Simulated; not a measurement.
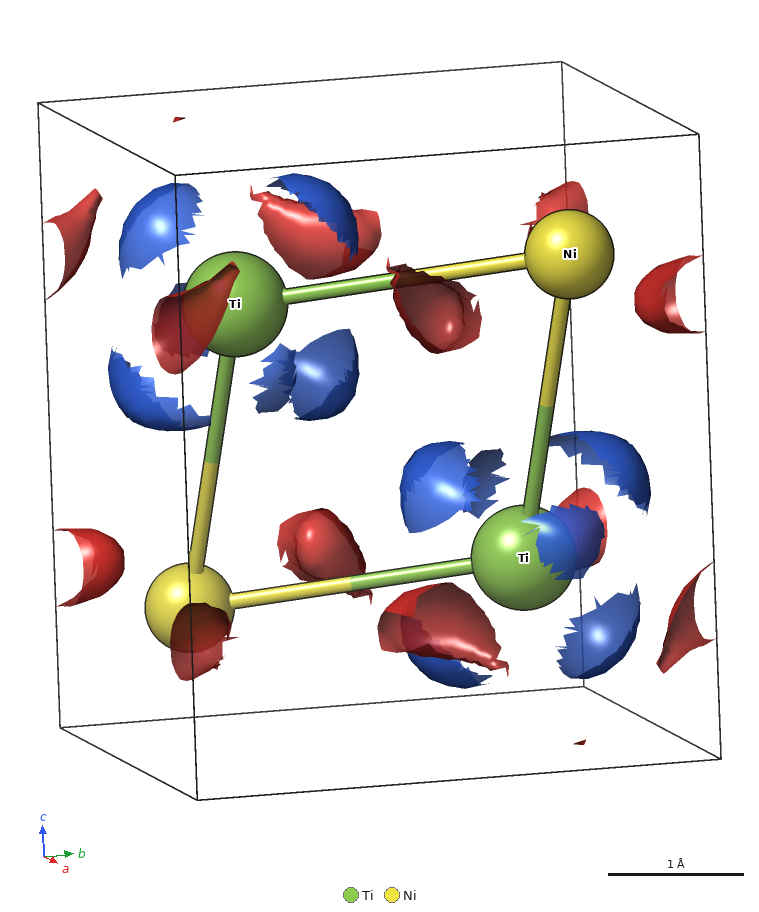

Figure 1: TiNi. Density of the crystal less the sum of free-atom densities: red surfaces at +0.04 and blue ones at −0.04 e/Å³, in the conventional cell seen slightly off an axis (the regions close to the nuclei are left out). Cores are masked to 1.0 Å (Ti) and 0.8 Å (Ni).

Space group P-1; computed without spin polarisation. The cell comes from a database of computed structures, not from a measurement.

Level of theory: DFT PBE, scalar-relativistic, plane waves, PAW.

Core electrons are frozen (PAW), so the fields are smoothed inside the atomic spheres.

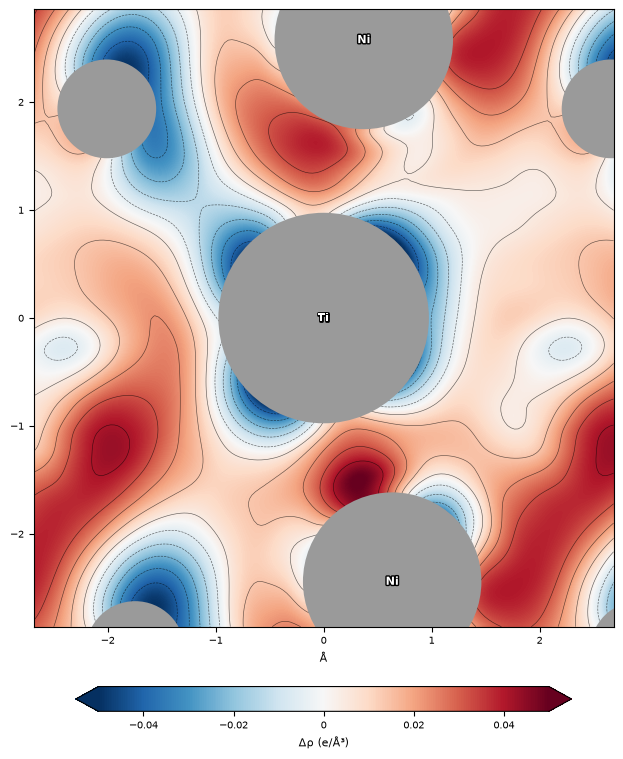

Also shown: a map on the (110) plane of the conventional cell, with grey discs over the atomic cores.

Question: What does the deformation density say about the bonding?

Answer: Ni–Ti (2.52 Å): Δρ is +0.03 e/Å³ at the midpoint. Ni–Ni (2.66 Å): Δρ is +0.017 e/Å³ at the midpoint (this contact isn't in the plane drawn). Ti–Ti (2.80 Å): Δρ is −0.011 e/Å³ at the midpoint (this contact isn't in the plane drawn). Over the whole cell, outside the masked cores, the largest gain, 0.05 e/Å³, lies 1.0 Å from a nickel nucleus and 1.5 Å from a titanium one, and the largest loss lies at the edge of the masked core of Ti. In all about 0.15 e an atom is rearranged against the free atoms. Bader charges: Ti +1.17 and Ni −1.17 e. Among metals such charges hang on how the charge between the atoms is shared out.

Question: Does the calculation give a gap?

Answer: It is a metal at this level of theory.

Run time: 79 s on 1 thread of Arm Neoverse V2 (shared host), peak memory 0.73 GiB.
